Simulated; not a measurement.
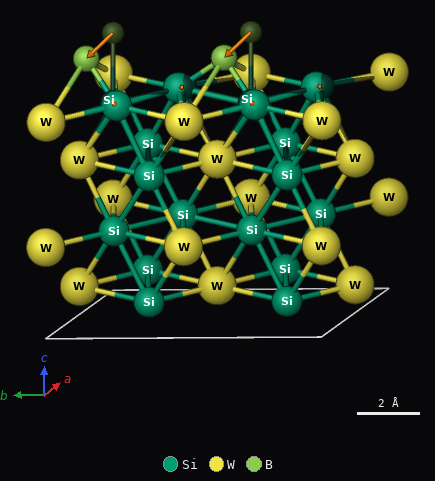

A constrained relaxation of a slab of composition Si8BW4 (cut from the I4/mmm phase). The starting structure is drawn faded, the final one solid; orange arrows show the displacements, at their true length.

A ball-and-stick model of the 1 × 2 repeat of the cell, outlined in the plane, without the vacuum, seen from a free direction.

Case: B put at a bridge Si-W site. The slab is the (1 1 0) face of Si2W with B on it. 6 atoms are held fixed.

Level of theory: DFT PBEsol, scalar-relativistic, plane waves, PAW. Set-up: plane-wave cutoff 420 eV; k-point mesh 7 × 7 × 1; occupations gaussian; smearing width 0.1 eV; no spin polarisation; dipole correction; atoms relaxed in a fixed cell; force threshold 0.03 eV/Å; at most 70 steps.

What happened in the run?

Answer. The largest move is that of the B atom, 1.22 Å at 49° to the normal (−c side). Largest moves by element: B 1.22 Å, Si 0.18 Å, W 0.07 Å. The lattice vectors keep their values. Among the contacts that change: B–W 4.047 → 2.964 Å, B–Si 2.937 → 1.924 Å, B–Si 2.333 → 1.924 Å, Si–Si 2.523 → 2.860 Å. New near contacts form: B–Si (2.94 → 1.92 Å). Bond angles that change, for instance: Si–B–W 65.3° → 82.8°. The energy falls by 1.646 eV per cell of the calculation in 13 accepted moves (15 points after the start). Largest force component left free by the constraints: 2.8 eV/Å at the start, 0.0077 eV/Å at the end. The line search rejected the trial step at point 10 of the run, counted from 0. 1 step only repeated the SCF at the same geometry. Cost: 8 min on 1 thread of AMD EPYC 9R45 96-Core Processor (Zen 5), with other jobs on the host, peak memory 1 GiB.

Limits of the set-up: the periodic images lie only 4.5 Å apart, so the values are limited by the cell's size.
